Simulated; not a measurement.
# Calculations on SrAl$_{2}$H$_{2}$

**1. Relaxation**

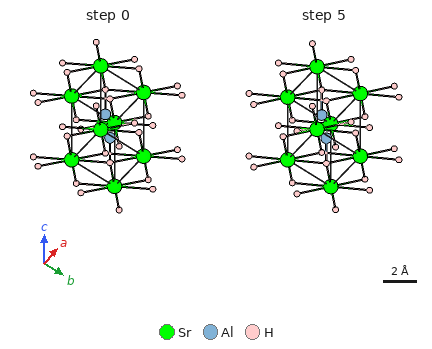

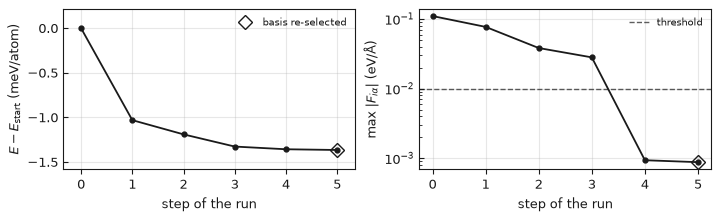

First and last geometry of a relaxation of solid SrAl2H2 (set up in P-3m1), with the history of the run. Style: ball-and-stick. Shown: the cell of the calculation, from a free direction.

Case: volume × 0.88, shape and atoms relaxed.

Method: DFT PBE, scalar-relativistic, plane waves, PAW. Set-up: plane-wave cutoff 420 eV; k-point mesh 12 × 12 × 8; occupations gaussian; smearing width 0.1 eV; no spin polarisation; cell relaxed at fixed volume; force threshold 0.01 eV/Å; at most 30 steps.

Q: What do the curves and the structures tell?

A: It converged. Over 4 accepted moves (5 points after the start) the energy falls by 1.4 meV per atom. The largest force component goes from 0.11 to 0.00088 eV/Å. Pressure: 6.51 GPa at the start and 5.58 GPa at the end. The SCF was repeated once at an unchanged geometry on a basis and grid sized afresh for the cell, which shifted the energy by less than 0.05 meV per atom at most. The largest moves relative to the cell, 0.046 Å, are those of H atoms. By element the largest moves are H 0.046 Å, Al 0.010 Å. Sr stays in place. The drawn cell changes at constant volume: a = b 4.419 → 4.459 Å (+0.9 %), c 4.366 → 4.289 Å (−1.7 %). Near-neighbour distances that change, for instance: Al–H 1.702 → 1.729 Å, H–Sr 2.572 → 2.589 Å. The space group stays P-3m1 (No. 164). Cost: 100 s on 1 thread of Intel(R) Xeon(R) Processor @ 2.50GHz (Skylake/Cascade Lake), on a shared host, peak memory 0.45 GiB.

```
step  E − E(0), meV/atom  largest force component, eV/Å  pressure, GPa                      note
   0                0.00                         0.1105           6.51                          
   1               -1.03                         0.0772           6.02                          
   2               -1.19                         0.0384           5.59                          
   3               -1.33                         0.0282           5.55                          
   4               -1.36                         0.0009           5.58                          
   5               -1.36                         0.0009           5.58  same geometry, new basis
```

**2. Relaxation**

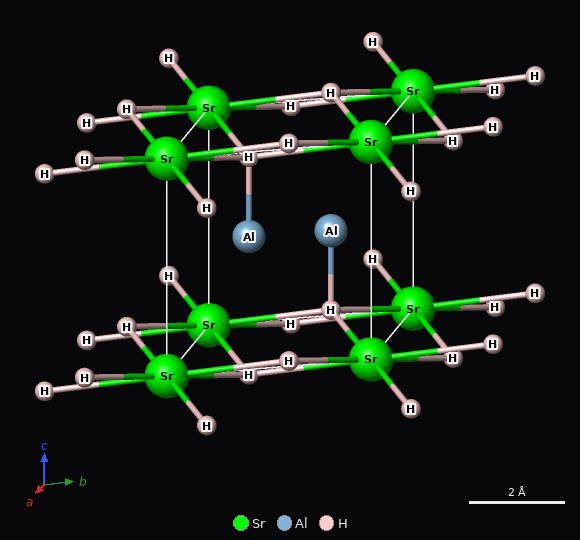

Crystalline SrAl$_{2}$H$_{2}$ (set up in P-3m1), before the relaxation. Style: ball-and-stick. Shown: the cell of the calculation, slightly off an axis.

Case: volume × 1.03, shape and atoms relaxed.

Level of theory: DFT PBE, scalar-relativistic, plane waves, PAW.

The input:
```yaml
crystal:
  lattice:
    - [4.5805303296, 0.0, 0.0]
    - [-2.2902651648, 3.9668556282, 0.0]
    - [0.0, 0.0, 4.7568669578]
  atoms:
    - { symbol: Sr, position: [0.0, 0.0, 0.0] }
    - { symbol: Al, position: [0.3333333333, 0.6666666667, 0.461700108] }
    - { symbol: Al, position: [0.6666666667, 0.3333333333, 0.538299892] }
    - { symbol: H, position: [0.3333333333, 0.6666666667, 0.0967916153] }
    - { symbol: H, position: [0.6666666667, 0.3333333333, 0.9032083847] }
basis:
  ecutwfc: 420
kpoints:
  mp_grid: { grid: [12, 12, 8] }
hamiltonian:
  xc: pbe
scf:
  occupations: { method: gaussian, width: 0.1 }
output:
  forces: true
  stress: true
  eigenvalues: true
  write_density: true
  write_potential: true
  elf: true
  volumetric_format: npy
relax:
  adjacent_minimum: "off"
  f_tol: 0.01
  max_steps: 30
  cell: { stress_tol: 0.1, fix: [volume] }
```

Command:
```bash
dft run input.yaml --threads 1 --pin off --max-ram 2560MiB --backend cpu --events-out ev --progress --plain --runs-dir out
```

Q: Predict the outcome.

A: The energy falls by 0.6 meV per atom in 3 accepted moves (4 points after the start). The largest force component goes from 0.1 to 0.00051 eV/Å. The pressure goes from −1.44 to −1.08 GPa. The SCF was repeated once at an unchanged geometry on a basis and grid sized afresh for the cell, which shifted the energy by less than 0.05 meV per atom at most. The largest moves relative to the cell, 0.027 Å, are those of H4 and H5. H4 goes along +c. By element the largest moves are H 0.027 Å, Al 0.002 Å. Sr stays in place. The drawn cell changes at constant volume: a = b 4.581 → 4.563 Å (−0.4 %), c 4.757 → 4.794 Å (+0.8 %). Among the contacts that change: Al2–H4 1.736 → 1.721 Å, Sr1–H4 2.684 → 2.680 Å. The space group stays P-3m1 (No. 164).

**3. A change**

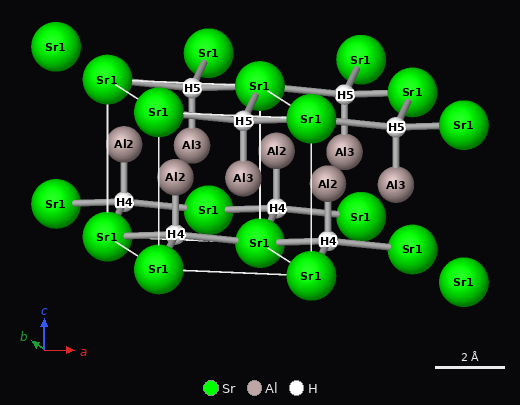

This is solid SrAl$_{2}$H$_{2}$ (set up in P-3m1). The picture is a ball-and-stick view of the cell of the calculation, repeated 2 × 2 × 1 with one cell outlined, seen slightly off an axis.

These are results of DFT PBE, scalar-relativistic, plane waves, PAW, not measurements. (plane-wave cutoff 420 eV; k-point mesh 12 × 12 × 8; occupations gaussian; smearing width 0.1 eV; no spin polarisation)

The variant: The volume is changed by −3.0 %. The cell's shape and the atoms are relaxed at that volume.

What is the effect?

The drawn cell changes as follows: a = b 4.536 → 4.512 Å (−0.5 %), c 4.710 → 4.618 Å (−2.0 %); the volume changes by −3.0 %. The largest moves relative to the cell, 0.030 Å, are those of H4 and H5. H4 goes along −c. Largest moves by element: H 0.030 Å, Al 0.003 Å. Sr stays in place. Near-neighbour distances before and after: H–Sr 2.658 → 2.638 Å. The space group stays P-3m1 (No. 164). The energy rises by 1.9 meV per atom. The pressure goes from 0.0 to 1.2 GPa.

Drawn alike, the variant:

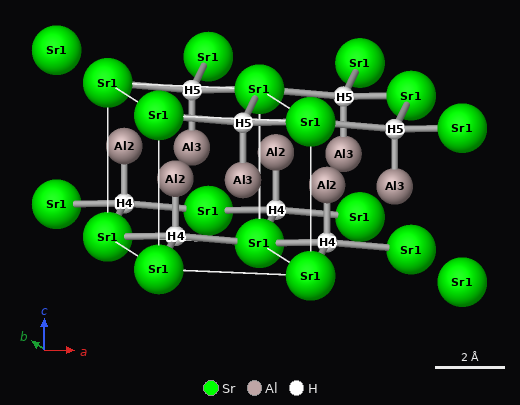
